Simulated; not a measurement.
Geometry relaxation of Li6ZnO4 (part 2 of 2)

Li6ZnO4 (22 atoms in the cell); DFT, PBE, plane-wave PAW, default files, scalar-relativistic, no spin polarisation; cutoff 420 eV, 3×3×5 k-mesh, Fermi–Dirac smearing of 0.02 eV. The structure derives from a Materials Project entry. It belongs to a series of runs on one base structure; here: ions relaxed at fixed cell.

**Output, continued**
```
--- PAW observables at the nuclei: V_zz in 10²¹ V/m², potentials from the cell's mean, atoms counted from 1 ---
  atom   1  Li V_zz =    +0.035247   η = 0.3545   by run symmetry: allowed   C_q = -0.0342 MHz
            electrostatic potential = -169.065519 V   contact ρ = 94.828601 e/Å³
  atom   2  Li V_zz =    +0.035247   η = 0.3545   by run symmetry: allowed   C_q = -0.0342 MHz
            electrostatic potential = -169.065519 V   contact ρ = 94.828601 e/Å³
  atom   3  Li V_zz =    -0.193678   η = 0.6809   by run symmetry: allowed   C_q = +0.1878 MHz
            electrostatic potential = -168.487586 V   contact ρ = 94.684914 e/Å³
  atom   4  Li V_zz =    -0.193678   η = 0.6809   by run symmetry: allowed   C_q = +0.1878 MHz
            electrostatic potential = -168.487586 V   contact ρ = 94.684914 e/Å³
  atom   5  Li V_zz =    -0.193678   η = 0.6809   by run symmetry: allowed   C_q = +0.1878 MHz
            electrostatic potential = -168.487586 V   contact ρ = 94.684914 e/Å³
  atom   6  Li V_zz =    -0.193678   η = 0.6809   by run symmetry: allowed   C_q = +0.1878 MHz
            electrostatic potential = -168.487586 V   contact ρ = 94.684914 e/Å³
  atom   7  Li V_zz =    -0.193678   η = 0.6809   by run symmetry: allowed   C_q = +0.1878 MHz
            electrostatic potential = -168.487586 V   contact ρ = 94.684914 e/Å³
  atom   8  Li V_zz =    -0.193678   η = 0.6809   by run symmetry: allowed   C_q = +0.1878 MHz
            electrostatic potential = -168.487586 V   contact ρ = 94.684914 e/Å³
  atom   9  Li V_zz =    -0.193678   η = 0.6809   by run symmetry: allowed   C_q = +0.1878 MHz
            electrostatic potential = -168.487586 V   contact ρ = 94.684914 e/Å³
  atom  10  Li V_zz =    +0.035247   η = 0.3545   by run symmetry: allowed   C_q = -0.0342 MHz
            electrostatic potential = -169.065519 V   contact ρ = 94.828601 e/Å³
  atom  11  Li V_zz =    +0.035247   η = 0.3545   by run symmetry: allowed   C_q = -0.0342 MHz
            electrostatic potential = -169.065519 V   contact ρ = 94.828601 e/Å³
  atom  12  Li V_zz =    -0.193678   η = 0.6809   by run symmetry: allowed   C_q = +0.1878 MHz
            electrostatic potential = -168.487586 V   contact ρ = 94.684914 e/Å³
  atom  13  Zn V_zz =    +2.958135   η = 0.0000   by run symmetry: allowed   C_q = +8.7263 MHz
            electrostatic potential = -3940.735790 V   contact ρ = 166594.365257 e/Å³
  atom  14  Zn V_zz =    +2.958135   η = 0.0000   by run symmetry: allowed   C_q = +8.7263 MHz
            electrostatic potential = -3940.735790 V   contact ρ = 166594.365257 e/Å³
  atom  15  O  V_zz =    +3.776644   η = 0.1772   by run symmetry: allowed   C_q = -2.3359 MHz
            electrostatic potential = -620.588997 V   contact ρ = 2155.488325 e/Å³
  atom  16  O  V_zz =    +3.776644   η = 0.1772   by run symmetry: allowed   C_q = -2.3359 MHz
            electrostatic potential = -620.588997 V   contact ρ = 2155.488325 e/Å³
  atom  17  O  V_zz =    +3.776644   η = 0.1772   by run symmetry: allowed   C_q = -2.3359 MHz
            electrostatic potential = -620.588997 V   contact ρ = 2155.488325 e/Å³
  atom  18  O  V_zz =    +3.776644   η = 0.1772   by run symmetry: allowed   C_q = -2.3359 MHz
            electrostatic potential = -620.588997 V   contact ρ = 2155.488325 e/Å³
  atom  19  O  V_zz =    +3.776644   η = 0.1772   by run symmetry: allowed   C_q = -2.3359 MHz
            electrostatic potential = -620.588997 V   contact ρ = 2155.488325 e/Å³
  atom  20  O  V_zz =    +3.776644   η = 0.1772   by run symmetry: allowed   C_q = -2.3359 MHz
            electrostatic potential = -620.588997 V   contact ρ = 2155.488325 e/Å³
  atom  21  O  V_zz =    +3.776644   η = 0.1772   by run symmetry: allowed   C_q = -2.3359 MHz
            electrostatic potential = -620.588997 V   contact ρ = 2155.488325 e/Å³
  atom  22  O  V_zz =    +3.776644   η = 0.1772   by run symmetry: allowed   C_q = -2.3359 MHz
            electrostatic potential = -620.588997 V   contact ρ = 2155.488325 e/Å³
--- Band table (eV; the first three rows and the last of 9) ---
  k-point 0: bands = ["-38.9878", "-38.9601", "-38.9601", "-38.9489", "-38.8947", "-38.8748", "-38.8748", "-38.8656", "-38.5512", "-38.5341", "-38.4315", "-38.4206", "-12.0915", "-11.8296", "-11.7278", "-11.7004", "-11.7004", "-11.6415", "-11.6292", "-11.6292", "-0.5390", "-0.4080", "-0.4080", "-0.3995", "-0.3937", "-0.3295", "-0.3295", "-0.3266", "-0.2772", "-0.2325", "-0.0506", "0.5983", "1.4103", "1.4103", "1.8909", "2.0330", "2.0330", "2.1414", "2.4298", "2.4607", "2.4942", "2.6461", "2.6461", "2.9509", "2.9509", "3.0483", "3.1914", "3.2835", "3.6081", "3.6081", "3.7392", "4.0233", "4.0233", "4.1149", "7.9207", "9.1184", "9.4443", "9.4443", "9.8672", "11.8655", "12.0236", "12.0236", "13.4914", "13.8322", "13.8322", "13.8968", "15.0247", "15.1658", "15.2511", "16.7377", "16.9573", "16.9678", "16.9678", "17.2845", "17.3003", "17.3003"]
  k-point 1: bands = ["-38.9789", "-38.9520", "-38.9520", "-38.9410", "-38.9035", "-38.8830", "-38.8830", "-38.8735", "-38.5399", "-38.5234", "-38.4430", "-38.4316", "-12.0684", "-11.8586", "-11.7136", "-11.6984", "-11.6984", "-11.6415", "-11.6263", "-11.6263", "-0.5399", "-0.4159", "-0.3977", "-0.3977", "-0.3843", "-0.3218", "-0.3218", "-0.3165", "-0.2643", "-0.2546", "-0.0545", "0.4998", "1.1312", "1.1312", "1.6601", "2.0061", "2.1535", "2.1535", "2.4658", "2.4919", "2.5399", "2.5399", "2.5742", "3.1296", "3.1296", "3.2539", "3.2542", "3.4030", "3.6115", "3.6115", "3.6996", "3.9498", "3.9815", "3.9815", "8.3145", "9.2901", "9.9358", "9.9358", "10.0104", "12.1657", "12.3228", "12.3228", "12.7691", "13.5441", "13.9128", "13.9128", "14.9815", "15.0632", "16.2432", "16.5674", "16.5674", "16.6617", "16.7794", "16.7794", "16.9794", "17.1108"]
  k-point 2: bands = ["-38.9555", "-38.9307", "-38.9307", "-38.9268", "-38.9202", "-38.9044", "-38.9044", "-38.8944", "-38.5101", "-38.4953", "-38.4731", "-38.4602", "-12.0070", "-11.9279", "-11.6952", "-11.6952", "-11.6814", "-11.6527", "-11.6217", "-11.6217", "-0.5018", "-0.4506", "-0.3768", "-0.3768", "-0.3542", "-0.3291", "-0.3073", "-0.3073", "-0.3051", "-0.2838", "0.0398", "0.2447", "0.8441", "0.8441", "1.5675", "1.7540", "1.9206", "1.9206", "2.4760", "2.4857", "2.8161", "2.8267", "2.8267", "3.1239", "3.3014", "3.3014", "3.4091", "3.5805", "3.5853", "3.5853", "3.6929", "3.8665", "3.8665", "3.8714", "9.0501", "9.4408", "10.4913", "10.9543", "10.9543", "11.3539", "13.0496", "13.0496", "13.2106", "13.6549", "13.9750", "13.9750", "14.7791", "14.8461", "15.0859", "15.0859", "16.3758", "16.4667", "16.4667", "16.5280", "16.6872", "16.8194"]
  k-point 8: bands = ["-38.9451", "-38.9362", "-38.9333", "-38.9276", "-38.9156", "-38.9091", "-38.9024", "-38.8987", "-38.5043", "-38.5006", "-38.4681", "-38.4648", "-11.9426", "-11.9149", "-11.7358", "-11.7134", "-11.6901", "-11.6806", "-11.6209", "-11.6158", "-0.5303", "-0.5158", "-0.4340", "-0.4130", "-0.4107", "-0.3690", "-0.3006", "-0.3003", "-0.2760", "-0.2699", "0.3642", "0.4220", "1.2853", "1.3289", "1.4103", "1.5324", "1.8772", "2.0404", "2.4982", "2.5593", "2.7246", "2.7577", "2.9077", "2.9452", "3.0069", "3.1456", "3.2029", "3.2186", "3.4861", "3.4927", "3.5651", "3.5943", "3.8342", "3.9453", "9.7879", "10.0789", "10.6933", "11.2129", "11.4354", "11.6946", "11.8703", "12.2366", "13.1653", "13.3231", "14.0741", "14.3443", "14.7772", "14.8284", "15.3658", "15.6038", "15.7725", "15.9414", "16.1576", "16.2484", "16.9690", "17.0886"]
--- Relaxed structure (3 steps of the walk, 3 accepted, 0 SCFs on fresh bases) ---
  F+E_penalty+E_count = -13653.32198731 eV   max|allowed force component| = 5.439e-3 eV/Å
  atoms:
    - { symbol: Li, position: [-3.0425445775773576e-21, 0.5, 0.4592411704874561] }
    - { symbol: Li, position: [0.5, 1.5973359032281276e-20, 0.040758829512543795] }
    - { symbol: Li, position: [0.28252340654562064, 0.7174765934543795, 0.5] }
    - { symbol: Li, position: [0.21747659345437945, 0.21747659345437945, 8.55791632969679e-21] }
    - { symbol: Li, position: [0.7825234065456207, 0.7825234065456207, 8.55791632969679e-21] }
    - { symbol: Li, position: [0.7174765934543795, 0.28252340654562064, 0.5] }
    - { symbol: Li, position: [0.21747659345437945, 0.7825234065456207, 8.557916329696748e-21] }
    - { symbol: Li, position: [0.28252340654562064, 0.28252340654562064, 0.5] }
    - { symbol: Li, position: [0.7174765934543795, 0.7174765934543795, 0.5] }
    - { symbol: Li, position: [0.5, 1.5973359032281297e-20, 0.540758829512544] }
    - { symbol: Li, position: [-3.0425445775773354e-21, 0.5, 0.9592411704874563] }
    - { symbol: Li, position: [0.7825234065456207, 0.21747659345437945, 8.557916329696875e-21] }
    - { symbol: Zn, position: [0.5, 0.5, 8.55791632969679e-21] }
    - { symbol: Zn, position: [-3.0425445775774764e-21, 1.5973359032281267e-20, 0.5] }
    - { symbol: O, position: [0.7357669605957639, 1.597335903228128e-20, 0.2803377448499411] }
    - { symbol: O, position: [0.5, 0.23576696059576385, 0.7803377448499412] }
    - { symbol: O, position: [0.23576696059576385, 0.5, 0.2196622551500589] }
    - { symbol: O, position: [-3.0425445775774505e-21, 0.26423303940423615, 0.7196622551500589] }
    - { symbol: O, position: [-3.0425445775774467e-21, 0.7357669605957639, 0.7196622551500589] }
    - { symbol: O, position: [0.5, 0.7642330394042363, 0.7803377448499412] }
    - { symbol: O, position: [0.26423303940423615, 1.5973359032281276e-20, 0.2803377448499411] }
    - { symbol: O, position: [0.7642330394042363, 0.5, 0.2196622551500589] }
--- Löwdin populations: 22 sites ---
  site symbol       q [e]
     0     Li      2.2736
     1     Li      2.2736
     2     Li      2.2890
     3     Li      2.2890
     4     Li      2.2890
     5     Li      2.2890
     6     Li      2.2890
     7     Li      2.2890
     8     Li      2.2890
     9     Li      2.2736
    10     Li      2.2736
    11     Li      2.2890
    12     Zn     10.5674
    13     Zn     10.5674
    14      O      7.2719
    15      O      7.2719
    16      O      7.2719
    17      O      7.2719
    18      O      7.2719
    19      O      7.2719
    20      O      7.2719
    21      O      7.2719
  spilling = 0.011890 (of n_electrons = 108.000000)
```

**Trajectory as extended XYZ (Å, eV, eV/Å), 3 frames, from step=1 to step=3**
```
22
Lattice="6.4790 0.0000 0.0000 0.0000 6.4790 0.0000 0.0000 0.0000 4.6069" Properties=species:S:1:pos:R:3:forces:R:3 step=1 energy=-13653.31543
Li    0.0000    3.2395    2.1035    0.0000   0.0000   0.0026
Li    3.2395    0.0000    0.2000    0.0000   0.0000  -0.0026
Li    1.8225    4.6565    2.3035    0.0350  -0.0350   0.0000
Li    1.4170    1.4170    0.0000   -0.0350  -0.0350   0.0000
Li    5.0620    5.0620    0.0000    0.0350   0.0350   0.0000
Li    4.6565    1.8225    2.3035   -0.0350   0.0350   0.0000
Li    1.4170    5.0620    0.0000   -0.0350   0.0350   0.0000
Li    1.8225    1.8225    2.3035    0.0350   0.0350   0.0000
Li    4.6565    4.6565    2.3035   -0.0350  -0.0350   0.0000
Li    3.2395    0.0000    2.5034    0.0000   0.0000  -0.0026
Li    0.0000    3.2395    4.4069    0.0000   0.0000   0.0026
Li    5.0620    1.4170    0.0000    0.0350  -0.0350   0.0000
Zn    3.2395    3.2395    0.0000    0.0000   0.0000   0.0000
Zn    0.0000    0.0000    2.3035    0.0000   0.0000   0.0000
O     4.7701    0.0000    1.3013   -0.0964   0.0000  -0.0796
O     3.2395    1.5306    3.6047    0.0000  -0.0964  -0.0796
O     1.5306    3.2395    1.0022   -0.0964   0.0000   0.0796
O     0.0000    1.7089    3.3057    0.0000   0.0964   0.0796
O     0.0000    4.7701    3.3057    0.0000  -0.0964   0.0796
O     3.2395    4.9484    3.6047    0.0000   0.0964  -0.0796
O     1.7089    0.0000    1.3013    0.0964   0.0000  -0.0796
O     4.9484    3.2395    1.0022    0.0964   0.0000   0.0796
22
Lattice="6.4790 0.0000 0.0000 0.0000 6.4790 0.0000 0.0000 0.0000 4.6069" Properties=species:S:1:pos:R:3:forces:R:3 step=2 energy=-13653.31878
Li    0.0000    3.2395    2.1060    0.0000   0.0000   0.0048
Li    3.2395    0.0000    0.1975    0.0000   0.0000  -0.0048
Li    1.8242    4.6549    2.3035    0.0279  -0.0279   0.0000
Li    1.4153    1.4153    0.0000   -0.0279  -0.0279   0.0000
Li    5.0637    5.0637    0.0000    0.0279   0.0279   0.0000
Li    4.6549    1.8242    2.3035   -0.0279   0.0279   0.0000
Li    1.4153    5.0637    0.0000   -0.0279   0.0279   0.0000
Li    1.8242    1.8242    2.3035    0.0279   0.0279   0.0000
Li    4.6549    4.6549    2.3035   -0.0279  -0.0279   0.0000
Li    3.2395    0.0000    2.5009    0.0000   0.0000  -0.0048
Li    0.0000    3.2395    4.4094    0.0000   0.0000   0.0048
Li    5.0637    1.4153    0.0000    0.0279  -0.0279   0.0000
Zn    3.2395    3.2395    0.0000    0.0000   0.0000   0.0000
Zn    0.0000    0.0000    2.3035    0.0000   0.0000   0.0000
O     4.7678    0.0000    1.2991   -0.0460   0.0000  -0.0525
O     3.2395    1.5283    3.6025    0.0000  -0.0460  -0.0525
O     1.5283    3.2395    1.0044   -0.0460   0.0000   0.0525
O     0.0000    1.7112    3.3078    0.0000   0.0460   0.0525
O     0.0000    4.7678    3.3078    0.0000  -0.0460   0.0525
O     3.2395    4.9507    3.6025    0.0000   0.0460  -0.0525
O     1.7112    0.0000    1.2991    0.0460   0.0000  -0.0525
O     4.9507    3.2395    1.0044    0.0460   0.0000   0.0525
22
Lattice="6.4790 0.0000 0.0000 0.0000 6.4790 0.0000 0.0000 0.0000 4.6069" Properties=species:S:1:pos:R:3:forces:R:3 step=3 energy=-13653.32199
Li    0.0000    3.2395    2.1157    0.0000   0.0000   0.0012
Li    3.2395    0.0000    0.1878    0.0000   0.0000  -0.0012
Li    1.8305    4.6486    2.3035    0.0024  -0.0024   0.0000
Li    1.4090    1.4090    0.0000   -0.0024  -0.0024   0.0000
Li    5.0700    5.0700    0.0000    0.0024   0.0024   0.0000
Li    4.6486    1.8305    2.3035   -0.0024   0.0024   0.0000
Li    1.4090    5.0700    0.0000   -0.0024   0.0024   0.0000
Li    1.8305    1.8305    2.3035    0.0024   0.0024   0.0000
Li    4.6486    4.6486    2.3035   -0.0024  -0.0024   0.0000
Li    3.2395    0.0000    2.4912    0.0000   0.0000  -0.0012
Li    0.0000    3.2395    4.4191    0.0000   0.0000   0.0012
Li    5.0700    1.4090    0.0000    0.0024  -0.0024   0.0000
Zn    3.2395    3.2395    0.0000    0.0000   0.0000   0.0000
Zn    0.0000    0.0000    2.3035    0.0000   0.0000   0.0000
O     4.7671    0.0000    1.2915   -0.0013   0.0000   0.0054
O     3.2395    1.5275    3.5949    0.0000  -0.0013   0.0054
O     1.5275    3.2395    1.0120   -0.0013   0.0000  -0.0054
O     0.0000    1.7120    3.3154    0.0000   0.0013  -0.0054
O     0.0000    4.7671    3.3154    0.0000  -0.0013  -0.0054
O     3.2395    4.9515    3.5949    0.0000   0.0013   0.0054
O     1.7120    0.0000    1.2915    0.0013   0.0000   0.0054
O     4.9515    3.2395    1.0120    0.0013   0.0000  -0.0054
```

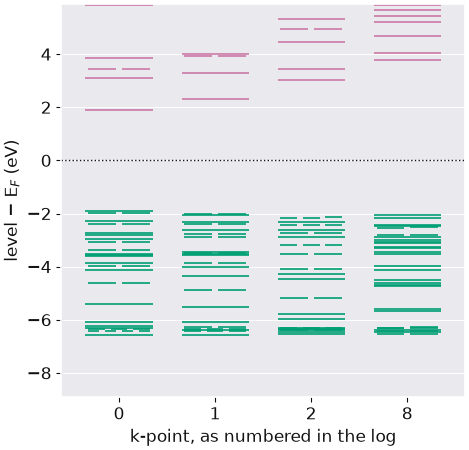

Figure 1. Kohn–Sham levels near the Fermi level (dotted) at the few k-points that the log prints; levels within 0.02 eV of each other stand side by side. Among these points the highest filled and lowest empty levels are 3.81 eV apart, which is the gap on the mesh.

The run was set up as follows.

**Input**
```yaml
crystal:
  lattice:
    - [6.47903959, 0.0, 0.0]
    - [0.0, 6.47903959, 0.0]
    - [0.0, 0.0, 4.60690804]
  atoms:
    - { symbol: Li, position: [0.0, 0.5, 0.45659582] }
    - { symbol: Li, position: [0.5, 0.0, 0.04340418] }
    - { symbol: Li, position: [0.2812911, 0.7187089, 0.5] }
    - { symbol: Li, position: [0.2187089, 0.2187089, 0.0] }
    - { symbol: Li, position: [0.7812911, 0.7812911, 0.0] }
    - { symbol: Li, position: [0.7187089, 0.2812911, 0.5] }
    - { symbol: Li, position: [0.2187089, 0.7812911, 0.0] }
    - { symbol: Li, position: [0.2812911, 0.2812911, 0.5] }
    - { symbol: Li, position: [0.7187089, 0.7187089, 0.5] }
    - { symbol: Li, position: [0.5, 0.0, 0.54340418] }
    - { symbol: Li, position: [0.0, 0.5, 0.95659582] }
    - { symbol: Li, position: [0.7812911, 0.2187089, 0.0] }
    - { symbol: Zn, position: [0.5, 0.5, 0.0] }
    - { symbol: Zn, position: [0.0, 0.0, 0.5] }
    - { symbol: O, position: [0.73623812, 0.0, 0.28245759] }
    - { symbol: O, position: [0.5, 0.23623812, 0.78245759] }
    - { symbol: O, position: [0.23623812, 0.5, 0.21754241] }
    - { symbol: O, position: [0.0, 0.26376188, 0.71754241] }
    - { symbol: O, position: [0.0, 0.73623812, 0.71754241] }
    - { symbol: O, position: [0.5, 0.76376188, 0.78245759] }
    - { symbol: O, position: [0.26376188, 0.0, 0.28245759] }
    - { symbol: O, position: [0.76376188, 0.5, 0.21754241] }
kpoints:
  mp_grid: { grid: [3, 3, 5] }
scf:
  occupations: { method: fermi_dirac, width: 0.02 }
hamiltonian:
  xc: pbe
  pseudopotentials: { kind: paw }
output:
  forces: true
  stress: true
  populations: true
  efg:
    quadrupole_moments_barn: { Li: -0.0401, Zn: 0.122, O: -0.02558 }
    contact_densities: true
relax:
  f_tol: 0.02
  max_steps: 60
```

Launch command:
```bash
dft run input.yaml --threads 1 --pin off --max-ram 2560MiB --backend cpu --events-out ev --progress --plain --runs-dir out
```

**Summary**

- outcome: converged
- space group (tolerance 0.01 Å): P4₂/nmc (137)
- electrons treated: 108
- free energy: −13653.3220 eV
- Fermi energy: 6.018 eV
- gap on the k-point mesh: 3.81 eV
- pressure: 3.82 GPa
- final volume: 193.39 Å³
- field gradient V_zz (10²¹ V/m²): Li 0.0352, Li 0.0352, Li −0.19, Li −0.19, Li −0.19, Li −0.19, Li −0.19, Li −0.19 (the first 8 of 22 sites)
- largest force (length of the vector) at the end: 0.006 eV/Å
- final cell: a = 6.479 Å, b = 6.479 Å, c = 4.607 Å, α = 90.00°, β = 90.00°, γ = 90.00°
- hardware: 1 thread of Intel Xeon (Granite Rapids), 64 GiB of memory available, shared host
- wall time: 18 s
- peak memory: 0.63 GiB

**Remarks**

Warnings of the run: the SCF threshold is looser than advised for the printed stress.
